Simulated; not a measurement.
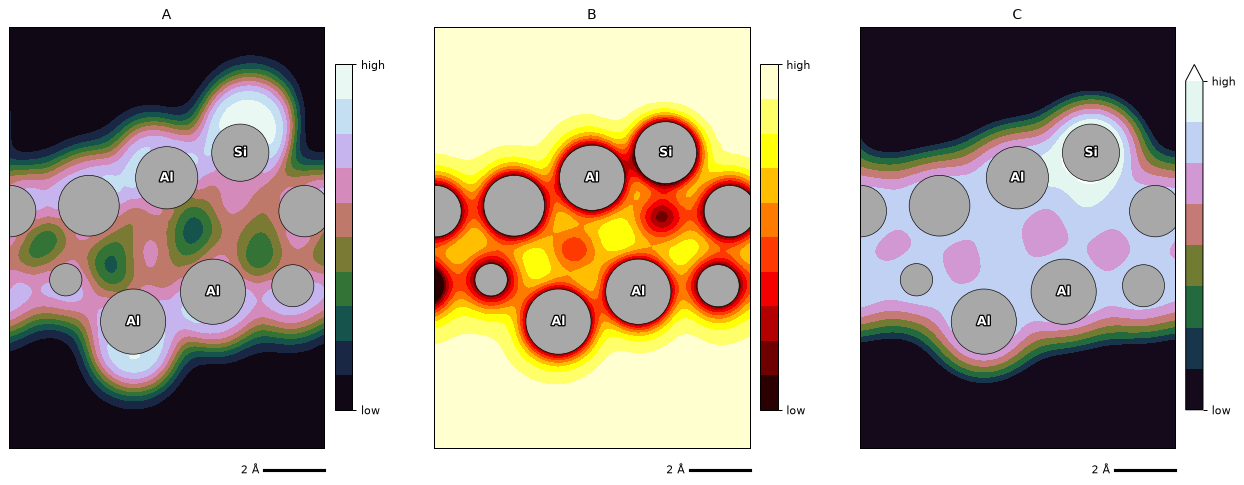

Al18Si (slab): 3 fields on the (100) plane of the calculation cell, a cut from vacuum to vacuum, with unlabelled colour scales. Grey discs cover the atomic cores.

A point of a scan over the structure, not its minimum; not relaxed (largest force 1.2 eV/Å); PAW files of the earlier set (soft_1).

These are results of DFT PBE, scalar-relativistic, plane waves, PAW, not measurements.

Question: Which field does each panel show? The fields are: electron localisation function, electrostatic potential energy of an electron and valence pseudo-density.

Answer: Panel A: electron localisation function. Panel B: electrostatic potential energy of an electron (low next to the atoms, rising into the space between them). Panel C: valence pseudo-density. From the grid: Al–Si (2.59 Å): ρ at the midpoint is about 0.32 e/Å³; the ELF peaks at about 0.80 between the atoms.

Timing: the PBE relaxation behind this (19 atoms in its input) took 92 s (wall time) on 2 threads of Arm Neoverse V1, with a peak memory of 1.2 GiB. The host was shared with other jobs. The program was a development build.
